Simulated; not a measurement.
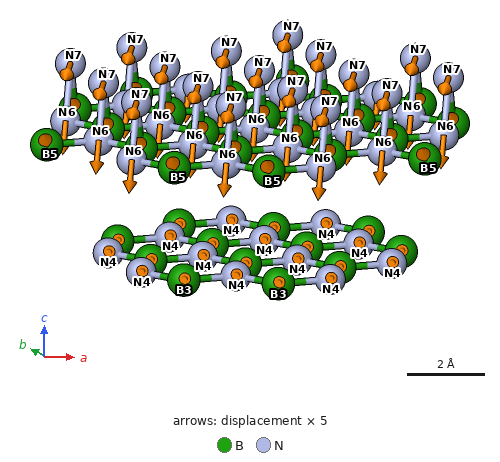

A constrained relaxation of a slab of composition B₃N₄ (cut from the R3m phase). The starting structure is drawn; orange arrows show the displacements, magnified 5 times.

Style: ball-and-stick. Shown: the atoms within 5.8 Å of the atom that moves most (axes of the 3 × 3 repeat of the cell, outlined in the plane, without the vacuum), from a free direction.

Case: N put at a bridge B-N site. The slab is the (0 0 1) face of BN with N on it. 2 atoms are held fixed.

Theory: DFT PBE+D3(BJ), scalar-relativistic, plane waves, PAW. Set-up: plane-wave cutoff 420 eV; k-point mesh 12 × 12 × 1; occupations gaussian; smearing width 0.05 eV; collinear spin; dipole correction; atoms relaxed in a fixed cell; force threshold 0.03 eV/Å; at most 70 steps.

Q: What happened in the run?

A: The atom that moves furthest is N6 (0.19 Å at 29° to the normal (−c side)). By element the largest moves are N 0.19 Å, B 0.13 Å. The cell stays as it was. Some distances before and after: B5–N7 1.560 → 1.484 Å, N6–N7 1.558 → 1.620 Å, B5–N6 1.447 → 1.471 Å. Bond angles that change, for instance: B5–N6–N7 103.5° → 92.8°, N6–B5–N7 103.3° → 113.8°, B5–N6–N7 62.4° → 57.4°. Over 6 geometry steps the energy falls by 0.306 eV per cell of the calculation. Largest force component left free by the constraints: 2.5 eV/Å at the start, 0.0096 eV/Å at the end. The program noted that the starting moments weren't kept. The run took 8.2 min on 1 thread of Arm Neoverse V1, with other jobs on the host, peak memory 0.51 GiB.

Limits of the set-up: the periodic images lie only 2.5 Å apart, so the values are limited by the cell's size.
